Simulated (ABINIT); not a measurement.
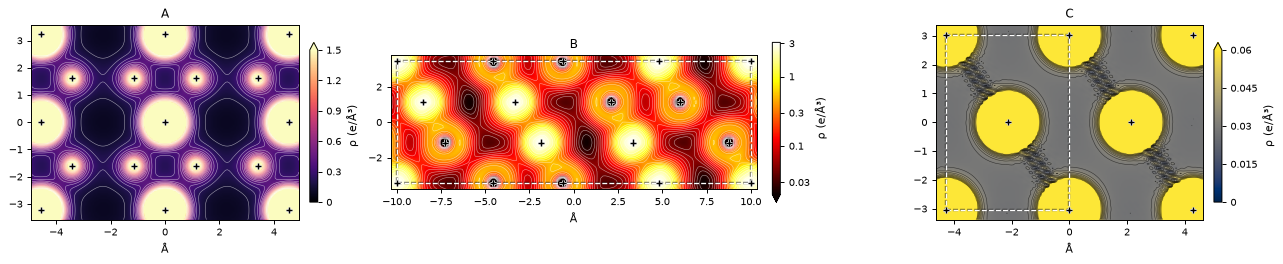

The valence charge density (pseudo) of 3 systems, each on a plane through atoms (crosses mark nuclei in the plane).

Method: Kohn-Sham DFT of a periodic cell, PBE, JTH PAW PBE v2.0 (ABINIT 10.8.3).

System 1: TePt, the (110) plane of the conventional cell. Space group R-3m; not relaxed (largest force 0.6 eV/Å); computed pressure about 7 GPa in this cell.

System 2: NbH2, the (110) plane of the conventional cell. Space group Fm-3m.

```
Nb H
1.0
     4.56300    0.00000    0.00000
     0.00000    4.56300    0.00000
     0.00000    0.00000    4.56300
Nb H
4 8
Direct
  0.00000 0.00000 0.00000
  0.50000 0.50000 0.00000
  0.50000 0.00000 0.50000
  0.00000 0.50000 0.50000
  0.75000 0.25000 0.25000
  0.25000 0.75000 0.25000
  0.25000 0.25000 0.75000
  0.75000 0.75000 0.75000
  0.25000 0.25000 0.25000
  0.75000 0.75000 0.25000
  0.75000 0.25000 0.75000
  0.25000 0.75000 0.75000
```

System 3: Na, the (011̄) plane of the conventional cell. Space group Im-3m.

```
CELL_PARAMETERS angstrom
4.28200 0.00000 0.00000
0.00000 4.28200 0.00000
0.00000 0.00000 4.28200
ATOMIC_POSITIONS crystal
Na 0.00000 0.00000 0.00000
Na 0.50000 0.50000 0.50000
```

Question: Which map belongs to which system?

Answer: Panel A is system 2, NbH2: the plane holds Nb and H. Nb–H (1.98 Å): ρ at the midpoint is about 0.65 e/Å³. Panel B is system 1, TePt: the plane holds Pt and Te. Te–Pt (2.59 Å): ρ is about 0.53 e/Å³ halfway. Panel C is system 3, Na: the plane holds Na. Na–Na (3.71 Å): the density is about 0.03 e/Å³ at the midpoint.

Run times: 3 timed runs behind this (PBE single point) took 20 s to 2.4 min of wall time each, on one thread of Arm Neoverse V1. Launch command: `abinit run.abi > log 2>&1`. The hosts were shared, so the times are rough.
